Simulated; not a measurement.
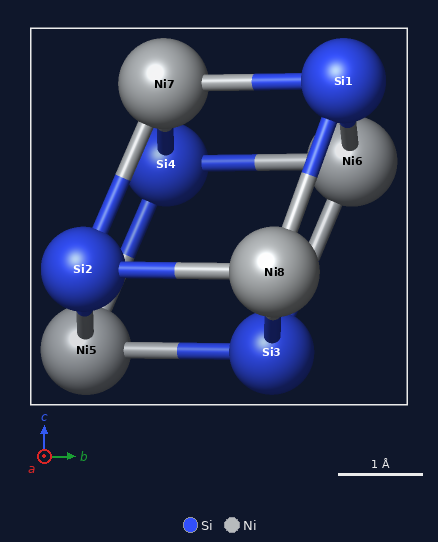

Figure 1. The structure as given in the input (ball-and-stick view of the cell of the calculation, along the a axis; atoms are numbered from 1 in the order of the input).

# NiSi: a changed input and its effect

System: NiSi (P1, 8 atoms in the cell).
Method of run A: DFT PBE, scalar-relativistic, plane waves, PAW, spin-polarised.

The structure derives from an entry of the Crystallography Open Database. Text and figures count atoms from 1; the logs count them from 0 in places.

## Input, run A
```yaml
crystal:
  lattice:
    - [4.49678, 0.0, 0.0]
    - [0.0, 4.49678, 0.0]
    - [0.0, 0.0, 4.49678]
  atoms:
    - { symbol: Si, position: [0.8445526141, 0.8305939794, 0.8607135829] }
    - { symbol: Si, position: [0.6399, 0.1399, 0.3601] }
    - { symbol: Si, position: [0.3601, 0.6399, 0.1399] }
    - { symbol: Si, position: [0.1399, 0.3601, 0.6399] }
    - { symbol: Ni, position: [0.147, 0.147, 0.147] }
    - { symbol: Ni, position: [0.353, 0.853, 0.647] }
    - { symbol: Ni, position: [0.647, 0.353, 0.853] }
    - { symbol: Ni, position: [0.853, 0.647, 0.353] }
magnetization:
  spin_polarized: true
basis:
  ecutwfc: 500
  fft_grid_basis: typed
kpoints:
  mp_grid: { grid: [8, 8, 8] }
hamiltonian:
  xc: pbe
  pseudopotentials: { kind: paw }
scf:
  occupations: { method: gaussian, width: 0.05 }
output:
  forces: true
  stress: true
  eigenvalues: true
  bader: true
  write_density: true
  volumetric_format: npy
  populations: true
```

Command:
```bash
dft run input.yaml --threads 2 --pin off --max-ram 4096MiB --backend cpu --events-out ev --progress --plain --runs-dir out
```

Hardware: 2 threads of Arm Neoverse N1, 98 GiB of memory available, shared host.

## Output, shortened to warnings, some set-up lines, iterations and results (run A)
```
Basis set: ecut = 500 eV, 2325 PW (Γ), exchange–correlation on 72×72×72 points (8 copies of the dense FFT grid, shifted against one another)
Symmetry: 1 space group operations
k-points: 260 of 512 (time reversal used)
Initial density: superposition of atomic densities (chi_scale 0.1, normalization cell, long waves kept (reshape's long-wave potential 0.00 eV rms))
[...]
SCF iter   1: F=—  HF=-25906.900578 eV  |F-HF|=—  |Δ(HF+E_count)|=         —  Δρ=5.78e-2 (↑5.78e-2 ↓5.78e-2)  dr2=1.10e1  dr2_m=0.00e0  M=0.000 μB ∫|m|=0.000 μB  β_m=0.30  …
SCF iter   2: F=—  HF=-25905.766127 eV  |F-HF|=—  |Δ(HF+E_count)|=    1.13e0  Δρ=1.76e-2 (↑1.76e-2 ↓1.76e-2)  dr2=1.11e0  dr2_m=0.00e0  M=0.000 μB ∫|m|=0.000 μB  β_m=0.31  …
SCF iter   3: F=—  HF=-25905.457333 eV  |F-HF|=—  |Δ(HF+E_count)|=   3.09e-1  Δρ=1.40e-2 (↑1.40e-2 ↓1.40e-2)  dr2=1.05e0  dr2_m=0.00e0  M=0.000 μB ∫|m|=0.000 μB  β_m=0.50  …
SCF iter   4: F=—  HF=-25901.830678 eV  |F-HF|=—  |Δ(HF+E_count)|=    3.63e0  Δρ=9.91e-2 (↑6.05e-2 ↓9.91e-2)  dr2=1.54e0  dr2_m=5.15e0  M=4.511 μB ∫|m|=4.511 μB  ethr=1.20e-3 …
SCF iter   5: F=—  HF=-25904.588687 eV  |F-HF|=—  |Δ(HF+E_count)|=         —  Δρ=6.03e-2 (↑6.03e-2 ↓4.51e-2)  dr2=4.50e-1  dr2_m=2.21e0  M=0.960 μB ∫|m|=1.164 μB  β_m=0.50  …
[... 12 lines ...]
SCF iter  18: F=—  HF=-25905.101947 eV  |F-HF|=—  |Δ(HF+E_count)|=   1.83e-7  Δρ=1.89e-5 (↑1.89e-5 ↓1.89e-5)  dr2=7.87e-7  dr2_m=0.00e0  M=0.000 μB ∫|m|=0.000 μB  β_m=0.72  …
SCF iter  19: F=—  HF=-25905.101947 eV  |F-HF|=—  |Δ(HF+E_count)|=   5.99e-8  Δρ=1.20e-5 (↑1.20e-5 ↓1.20e-5)  dr2=3.99e-7  dr2_m=0.00e0  M=0.000 μB ∫|m|=0.000 μB  β_m=0.58  …
SCF iter  20: F=—  HF=-25905.101947 eV  |F-HF|=—  |Δ(HF+E_count)|=   9.50e-9  Δρ=1.43e-5 (↑1.43e-5 ↓1.43e-5)  dr2=6.37e-7  dr2_m=0.00e0  M=0.000 μB ∫|m|=0.000 μB  β_m=0.40  …
SCF iter  21: F=-25905.101947 eV  HF=-25905.101947 eV  |F-HF|=9.28e-8  |Δ(HF+E_count)|=   3.85e-8  Δρ=5.53e-6 (↑5.53e-6 ↓5.53e-6)  dr2=9.47e-8  dr2_m=0.00e0  M=0.000 μB …
SCF 1 converged in 21 iterations: F = -25905.101947 eV  dr2 = 9.47e-8
SCF converged after 21 iterations
Magnetization: 0.0000 μB (44.0000 up, 44.0000 down)
Absolute magnetization: 0.0000 μB (∫|ρ↑−ρ↓|)
Spin contamination: 0.0000 ħ² per cell (⟨S²⟩ above its minimum at these occupations)
Per-site moments (μB) at R_I (Å): [(0.0, 0.9588035510565703), (0.0, 0.9217576893520267), (0.0, 0.9217576893520267), (0.0, 0.9217576893520267), (0.0, 0.9701561789199741), (0.0, 0.9217576893520267), (0.0, 0.9217576893520267), (0.0, 0.9217576893520267)]
Free energy (F): -25905.101947 eV
Harris-Foulkes:  -25905.101947 eV  (|F-HF|=9.28e-8)
Internal energy: -25905.100192 eV  (E = F + TS)
E sigma→0 (E₀):  -25905.101069 eV
Entropy (-TS):   -0.001755 eV (-0.219 meV/atom)
Fermi energy:    16.541557 eV
--- Per-component energies (eV) ---
  E_band       = -1178.079450
  E_kinetic    = 1317.139509
  E_local      = -17318.873291  (includes V_loc(G=0)·N_el)
  E_nonlocal   = 2650.555331
  E_hartree    = 7471.256866
  E_xc         = -570.181531
  E_vxc        = -638.453108  (∫ρ·V_xc dr)
  E_paw        = -8580.161729  (= ΣΔE_a)
  E_vpaw       = -2130.959112  (= ΣTr[D̂ρ^β])
  E_aug_tail   = 0.000913  (compensation charges beyond the density's cutoff)
  E_ewald      = -10874.836260
  E_smearing   = -0.001755  (= −TS)
  E_closure    = 0.000000  (closes the sum)
  Σ components = -25905.101947   (vs F -25905.101947, Δ=0.00e0)
--- Forces (eV/Å), atoms counted from 1 ---
  atom   1  Si     0.19389312     0.65456789    -0.40486306
  atom   2  Si     0.69966944     0.56931506    -0.69415605
  atom   3  Si    -0.85133517     0.67209088     0.72997362
  atom   4  Si     0.64838214    -0.89811304     0.69733395
  atom   5  Ni    -0.14466601    -0.11543140    -0.14643643
  atom   6  Ni    -0.39963920    -0.19714503     0.19211300
  atom   7  Ni     0.08404063    -0.74733626    -0.20169000
  atom   8  Ni    -0.23033596     0.06204085    -0.17228367
  max |Σ_I F_I| component: 1.11e-5 eV/Å
--- Stress (GPa, compression-positive) ---
        3.419983      -0.159504      -0.568312
       -0.159504       4.124776      -0.758707
       -0.568312      -0.758707       3.930520
  P = ⅓ Tr σ = 3.8251 GPa (38.251 kbar)
--- Löwdin populations: 8 sites ---
  site symbol       q [e]    m [muB]
     0     Si      4.2364     0.0000
     1     Si      4.2434     0.0000
     2     Si      4.2327     0.0000
     3     Si      4.2450     0.0000
     4     Ni     17.4866     0.0000
     5     Ni     17.4895     0.0000
     6     Ni     17.4922     0.0000
     7     Ni     17.4892     0.0000
  spilling = 0.012330 (of n_electrons = 88.000000)
--- Bader charges: 8 sites ---
  site symbol  charge [e]  shift [e]    m [muB]
     0     Si      0.3339     0.0070     0.0000
     1     Si      0.3380     0.0071     0.0000
[...]
```

For run B the input was changed thus:
```diff
-    - { symbol: Si, position: [0.8445526141, 0.8305939794, 0.8607135829] }
+    - { symbol: Si, position: [0.8601, 0.8601, 0.8601] }
-    - { symbol: Ni, position: [0.147, 0.147, 0.147] }
-    - { symbol: Ni, position: [0.353, 0.853, 0.647] }
-    - { symbol: Ni, position: [0.647, 0.353, 0.853] }
-    - { symbol: Ni, position: [0.853, 0.647, 0.353] }
+    - { symbol: Ni, position: [0.147, 0.147, 0.147], spin: 2.0 }
+    - { symbol: Ni, position: [0.353, 0.853, 0.647], spin: 2.0 }
+    - { symbol: Ni, position: [0.647, 0.353, 0.853], spin: 2.0 }
+    - { symbol: Ni, position: [0.853, 0.647, 0.353], spin: 2.0 }
+  elf: true
```

What does this change do to the results?

With the same functional and potentials, run B lies 2.2 meV per atom higher. The largest force goes from 1.309 to 1.184 eV/Å. The SCF takes 12 iterations against 21. The irreducible k-points go from 260 to 45. On the same kind of shared host run B took about 0.3 times as long.

## Output, shortened to warnings, some set-up lines, iterations and results (run B)
```
WARN: the starting moments were not kept: the SCF closed with an absolute magnetisation of 3.8e-7 μB, where they sum to 8 μB in size (4 sites). That is at most 0.1 of that sum. Measured as dr2_m measures the in/out step, that magnetisation stands 1.8e-14 eV from none, at or under the dr2_threshold of 1.0e-7 eV: it is no larger than a step whose dr2_m would equal this threshold. The system may …
Basis set: ecut = 500 eV, 2325 PW (Γ), exchange–correlation on 72×72×72 points (8 copies of the dense FFT grid, shifted against one another)
Symmetry: 12 space group operations
k-points: 45 of 512 (time reversal used)
Initial density: superposition of atomic densities (chi_scale 0.1, normalization cell)
[...]
SCF iter   1: F=—  HF=-25900.450286 eV  |F-HF|=—  |Δ(HF+E_count)|=         —  Δρ=1.94e-1 (↑1.94e-1 ↓1.46e-1)  dr2=2.15e0  dr2_m=2.38e1  M=0.738 μB ∫|m|=1.269 μB  β_m=0.30  …
SCF iter   2: F=—  HF=-25899.744860 eV  |F-HF|=—  |Δ(HF+E_count)|=   7.05e-1  Δρ=1.46e-1 (↑1.11e-1 ↓1.46e-1)  dr2=1.59e0  dr2_m=1.35e1  M=0.516 μB ∫|m|=0.904 μB  β_m=0.65  …
SCF iter   3: F=—  HF=-25907.513981 eV  |F-HF|=—  |Δ(HF+E_count)|=    7.77e0  Δρ=8.82e-2 (↑8.82e-2 ↓1.97e-2)  dr2=4.35e0  dr2_m=1.24e0  M=0.075 μB ∫|m|=0.290 μB  β_m=0.63  …
SCF iter   4: F=—  HF=-25905.299110 eV  |F-HF|=—  |Δ(HF+E_count)|=    2.21e0  Δρ=1.93e-2 (↑1.93e-2 ↓1.59e-2)  dr2=1.14e0  dr2_m=4.03e-3  M=-0.002 μB ∫|m|=0.046 μB  β_m=0.67  …
SCF iter   5: F=—  HF=-25905.077992 eV  |F-HF|=—  |Δ(HF+E_count)|=   2.21e-1  Δρ=3.99e-3 (↑3.99e-3 ↓1.99e-3)  dr2=1.83e-2  dr2_m=2.86e-3  M=0.002 μB ∫|m|=0.024 μB  β_m=0.84  …
SCF iter   6: F=—  HF=-25905.084043 eV  |F-HF|=—  |Δ(HF+E_count)|=   6.05e-3  Δρ=3.54e-3 (↑3.16e-3 ↓3.54e-3)  dr2=2.19e-2  dr2_m=4.77e-5  M=-0.000 μB ∫|m|=0.004 μB  β_m=0.92  …
SCF iter   7: F=—  HF=-25905.084085 eV  |F-HF|=—  |Δ(HF+E_count)|=   4.20e-5  Δρ=4.26e-4 (↑1.82e-4 ↓4.26e-4)  dr2=3.24e-4  dr2_m=1.96e-5  M=0.000 μB ∫|m|=0.002 μB  β_m=0.96  …
SCF iter   8: F=—  HF=-25905.083997 eV  |F-HF|=—  |Δ(HF+E_count)|=   8.74e-5  Δρ=1.76e-4 (↑1.12e-4 ↓1.76e-4)  dr2=5.48e-5  dr2_m=9.56e-7  M=-0.000 μB ∫|m|=0.000 μB  β_m=0.98  …
SCF iter   9: F=—  HF=-25905.083994 eV  |F-HF|=—  |Δ(HF+E_count)|=   2.99e-6  Δρ=7.51e-5 (↑5.22e-5 ↓7.51e-5)  dr2=1.05e-5  dr2_m=1.17e-7  M=-0.000 μB ∫|m|=0.000 μB  β_m=0.99  …
SCF iter  10: F=—  HF=-25905.083993 eV  |F-HF|=—  |Δ(HF+E_count)|=   1.05e-6  Δρ=4.24e-6 (↑3.29e-6 ↓4.24e-6)  dr2=5.15e-8  dr2_m=3.43e-10  M=0.000 μB ∫|m|=0.000 μB  β_m=0.99  …
SCF iter  11: F=—  HF=-25905.083993 eV  |F-HF|=—  |Δ(HF+E_count)|=   6.59e-9  Δρ=3.89e-6 (↑3.50e-6 ↓3.89e-6)  dr2=3.90e-8  dr2_m=3.59e-11  M=0.000 μB ∫|m|=0.000 μB  β_m=1.00  …
SCF iter  12: F=-25905.083993 eV  HF=-25905.083993 eV  |F-HF|=2.62e-10  |Δ(HF+E_count)|=   5.31e-9  Δρ=3.26e-7 (↑3.26e-7 ↓3.03e-7)  dr2=2.64e-10  dr2_m=1.61e-13  M=-0.000 μB …
SCF 1 converged in 12 iterations: F = -25905.083993 eV  dr2 = 2.64e-10
WARN: the starting moments were not kept: the SCF closed with an absolute magnetisation of 3.8e-7 μB, where they sum to 8 μB in size (4 sites). That is at most 0.1 of that sum. Measured as dr2_m measures the in/out step, that magnetisation stands 1.8e-14 eV from none, at or under the dr2_threshold …
SCF converged after 12 iterations
Magnetization: -0.0000 μB (44.0000 up, 44.0000 down)
Absolute magnetization: 0.0000 μB (∫|ρ↑−ρ↓|, with the PAW one-centre terms)
Spin contamination: 0.0000 ħ² per cell (⟨S²⟩ above its minimum at these occupations)
Per-site moments (μB) at R_I (Å): [(2.038016415990131e-9, 0.9217576893520268), (2.0380165880775486e-9, 0.9217576893520267), (2.0380164536387006e-9, 0.9217576893520267), (2.038016026436635e-9, 0.9217576893520267), (-4.001744959884826e-8, 0.9217576893520268), (-4.001744979204447e-8, …
Free energy (F): -25905.083993 eV
Harris-Foulkes:  -25905.083993 eV  (|F-HF|=2.62e-10)
Internal energy: -25905.082439 eV  (E = F + TS)
E sigma→0 (E₀):  -25905.083216 eV
Entropy (-TS):   -0.001554 eV (-0.194 meV/atom)
Fermi energy:    16.543011 eV
--- Per-component energies (eV) ---
  E_band       = -1177.743586
  E_kinetic    = 1317.169565
[...]
```

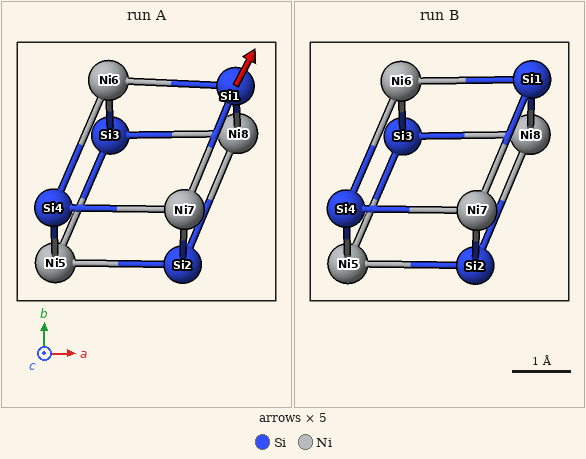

Figure 2. The two input geometries at one scale (ball-and-stick view of the cell of the calculation, along the c axis). The red arrows on the first give the shifts of the atoms relative to the cell, magnified 5 times. The largest move is that of Si1, 0.15 Å. Ni stays in place. The lattice vectors keep their values. Among the contacts that change: Si1–Ni7 2.324 → 2.474 Å, Si1–Ni5 2.352 → 2.235 Å, Si1–Ni6 2.482 → 2.415 Å, Si1–Ni8 2.363 → 2.415 Å.

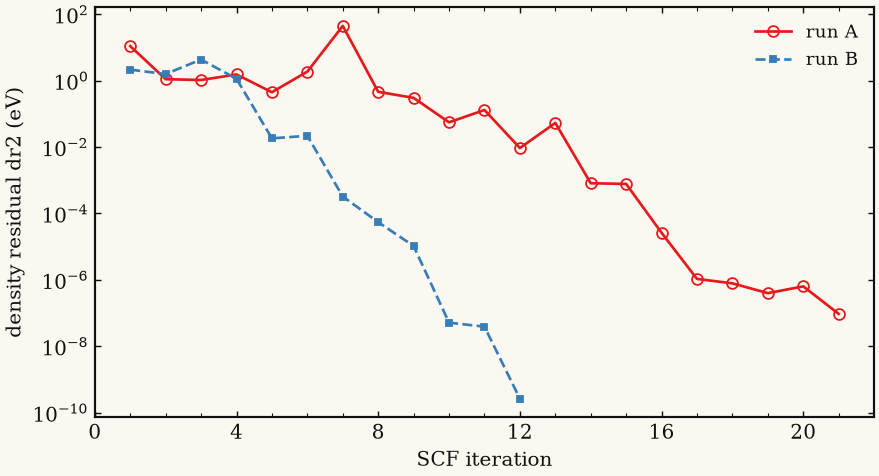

Figure 3. Convergence of the two runs: density residual dr2 against the SCF iteration. Run A takes 21 iterations in all, and run B takes 12.

## The two runs side by side

| quantity | run A | run B |
| --- | --- | --- |
| outcome | converged | converged |
| free energy per atom (eV) | −3238.1377 | −3238.1355 |
| gap on the mesh (eV) | 0.00 | 0.00 |
| net moment of the cell (μB) | 0.00 | 0.00 |
| absolute moment of the cell (μB) | 0.00 | 0.00 |
| pressure (GPa) | 3.83 | 3.79 |
| largest force (eV/Å) | 1.309 | 1.184 |
| SCF iterations | 21 | 12 |
| irreducible k-points | 260 | 45 |
| plane waves at Γ | 2325 | 2325 |
| wall time (shared host) | 11 min | 3.4 min |

For run A: Warnings: spin is on but no starting moments are given. For run B: Warnings: starting moments were lost or changed.
